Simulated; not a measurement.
# A series of single points on WN$_{2}$

System: WN$_{2}$ (3 atoms in the cell).
Method: DFT LDA, scalar-relativistic, plane waves, PAW, no spin polarisation.

The 7 runs differ only in the geometry, by a strain of the cell at fixed fractional positions. Against run 4, the strain is εzz = η. The structure derives from a Materials Project entry.

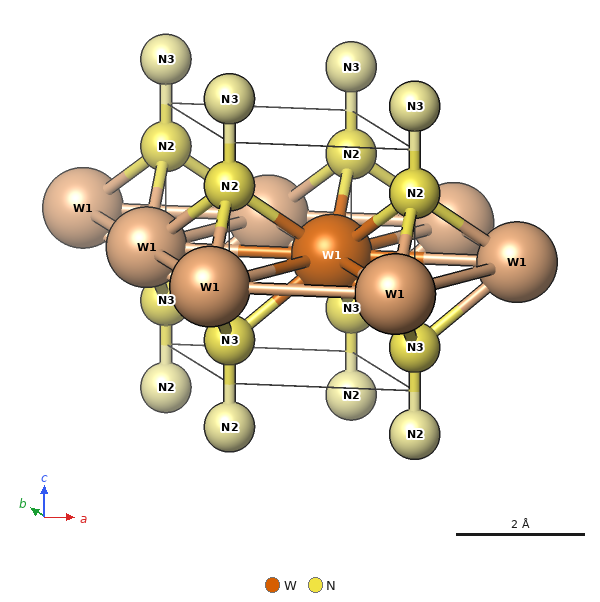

Figure 1. The structure of run 4 (ball-and-stick view of the cell of the calculation, seen slightly off an axis; neighbours outside the cell are drawn fainter; atoms are numbered from 1 in the order of the input).

### Input of run 4
```yaml
crystal:
  lattice:
    - [2.945, 0.0, 0.0]
    - [-1.4725, 2.5504448142, 0.0]
    - [0.0, 0.0, 3.8673450372]
  atoms:
    - { symbol: W, position: [0.6666666667, 0.3333333333, 0.5] }
    - { symbol: "N", position: [0.0, 0.0, 0.8195164678] }
    - { symbol: "N", position: [0.0, 0.0, 0.1804835322] }
basis:
  ecutwfc: 520.0
kpoints:
  mp_grid: { grid: [12, 12, 8] }
hamiltonian:
  xc: lda
  pseudopotentials: { kind: paw }
scf:
  occupations: { method: gaussian, width: 0.05 }
output:
  forces: true
  stress: true
  eigenvalues: true
```

Command:
```bash
dft run input.yaml --threads 1 --pin off --max-ram 2048MiB --backend cpu --events-out ev --progress --plain --runs-dir out
```

Run 2 differs from it as follows:
```diff
-    - [0.0, 0.0, 3.8673450372]
+    - [0.0, 0.0, 3.6611]
```

### Results, with one run withheld

| run | strain parameter η (%) | free energy per atom, from the lowest run given (meV) | pressure (GPa) | gap on the mesh (eV) |
| --- | --- | --- | --- | --- |
| 1 | −7.9989 | 189.12 | 30.28 | 0.31 |
| 2 | −5.3330 | ? | ? | ? |
| 3 | −2.6671 | 9.55 | −2.59 | 0.85 |
| 4 | 0.0000 | 0.00 | −15.17 | 1.07 |
| 5 | 2.6673 | 33.50 | −25.63 | 1.01 |
| 6 | 5.3332 | 103.33 | −34.24 | 0.72 |
| 7 | 7.9992 | 203.64 | −41.23 | 0.45 |

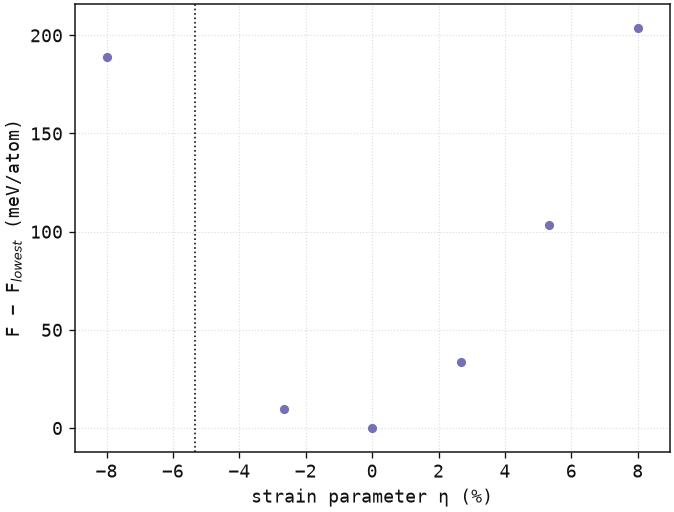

Figure 2. Free energy per atom of the runs given; the dotted line marks run 2.

Estimate the energy of run 2 from the others.

A cubic polynomial in the coordinate, fitted to the 6 runs given, misses them by at most 0.31 meV per atom. With x = η − 0.8889, it reads F = 6.4276 + 10.172 x + 2.9075 x² − 0.06181 x³ (meV per atom). At run 2 it gives 70.58 meV per atom, and the run itself gives 69.70. The fit has its minimum at η = −0.7724 %. So low a polynomial doesn't follow these energies more closely. The gap on the mesh lies between 0.31 eV (run 1) and 1.07 eV (run 4); run 2 has 0.60 eV. These are gaps of this functional on this mesh, which can miss the band edges; they aren't the measured gap.

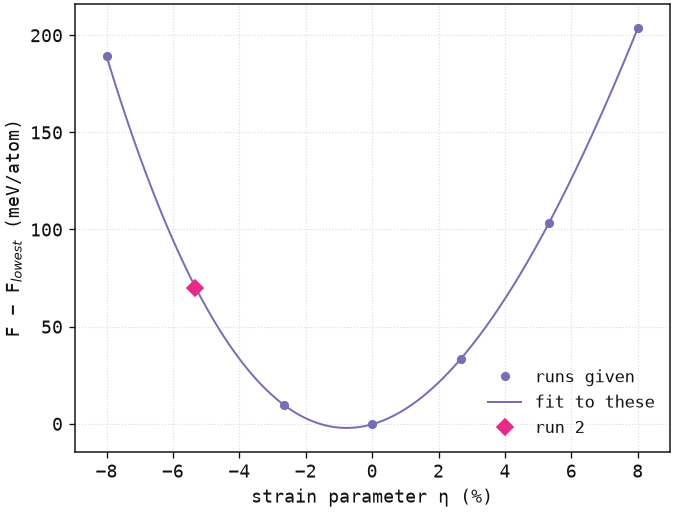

Figure 3. The fit and the withheld run.

### Output, shortened to warnings, some set-up lines, iterations and results (run 2)
```
Basis set: ecut = 520 eV, 745 PW (Γ)
Symmetry: 12 space group operations
k-points: 95 of 1152 (time reversal used)
Initial density: superposition of atomic densities (neutral atoms: chi_scale 0, normalization atom), corrected by the library's trained network
[...]
SCF iter   1: F=—  HF=-10878.937637 eV  |F-HF|=—  |Δ(HF+E_count)|=         —  Δρ=1.86e-2  dr2=7.44e-2  ethr=1.77e-3  ⟨swp⟩=5.9  Hψ=8154  notcnv=0
SCF iter   2: F=—  HF=-10878.923671 eV  |F-HF|=—  |Δ(HF+E_count)|=   1.40e-2  Δρ=7.68e-3  dr2=1.22e-2  ethr=3.10e-4  ⟨swp⟩=2.0  Hψ=2598  notcnv=0
SCF iter   3: F=—  HF=-10878.921104 eV  |F-HF|=—  |Δ(HF+E_count)|=   2.57e-3  Δρ=9.04e-4  dr2=1.52e-4  ethr=5.08e-5  ⟨swp⟩=2.3  Hψ=1938  notcnv=0
SCF iter   4: F=—  HF=-10878.921067 eV  |F-HF|=—  |Δ(HF+E_count)|=   3.73e-5  Δρ=2.05e-4  dr2=8.88e-6  ethr=6.34e-7  ⟨swp⟩=2.0  Hψ=2182  notcnv=0
SCF iter   5: F=—  HF=-10878.921067 eV  |F-HF|=—  |Δ(HF+E_count)|=   3.62e-7  Δρ=5.62e-5  dr2=2.30e-7  ethr=3.70e-8  ⟨swp⟩=2.0  Hψ=2199  notcnv=0
SCF iter   6: F=-10878.921067 eV  HF=-10878.921067 eV  |F-HF|=1.39e-9  |Δ(HF+E_count)|=   1.54e-8  Δρ=5.37e-6  dr2=3.39e-9  ethr=4.17e-10  ⟨swp⟩=6.3  Hψ=7200  notcnv=0
SCF 1 converged in 6 iterations: F = -10878.921067 eV  dr2 = 3.39e-9
SCF converged after 6 iterations
Free energy (F): -10878.921067 eV
Harris-Foulkes:  -10878.921067 eV  (|F-HF|=1.39e-9)
Internal energy: -10878.921067 eV  (E = F + TS)
E sigma→0 (E₀):  -10878.921067 eV
Fermi energy:    18.769493 eV
--- Per-component energies (eV) ---
  E_band       = -73.792805
  E_kinetic    = 722.134040
  E_local      = -1032.298094  (includes V_loc(G=0)·N_el)
  E_nonlocal   = 100.231251
  E_hartree    = 350.340516
  E_xc         = -385.646490
  E_vxc        = -393.037912  (∫ρ·V_xc dr)
  E_paw        = -8546.805255  (= ΣΔE_a)
  E_vpaw       = -171.501970  (= ΣTr[D̂ρ^β])
  E_aug_tail   = -0.000019  (compensation charges beyond the density's cutoff)
  E_ewald      = -2087.320257
  E_core_change = 0.443241  (= ΣΔE_core)
  E_smearing   = -0.000000  (= −TS)
  E_closure    = 0.000000  (closes the sum)
  Σ components = -10878.921067   (vs F -10878.921067, Δ=0.00e0)
--- Forces (eV/Å), atoms counted from 1 ---
  atom   1  W      0.00000000    -0.00000000     0.00000000
  atom   2  N      0.00000000    -0.00000000    -1.93511841
  atom   3  N      0.00000000    -0.00000000     1.93511841
  max |Σ_I F_I| component: 7.40e-16 eV/Å
--- Stress (GPa, compression-positive) ---
       -8.734692       0.000000       0.000000
        0.000000      -8.734692       0.000000
        0.000000       0.000000      54.771827
  P = ⅓ Tr σ = 12.4341 GPa (124.341 kbar)
```

Notes: Spin–orbit coupling is left out, which matters for W.

Cost: 7 timed runs behind this (LDA single point; inputs of 3 atoms) needed 8 to 9.8 s of wall time each (median 9.2 s), on one thread of Arm Neoverse N1. The hosts were shared, and the program was a development build.
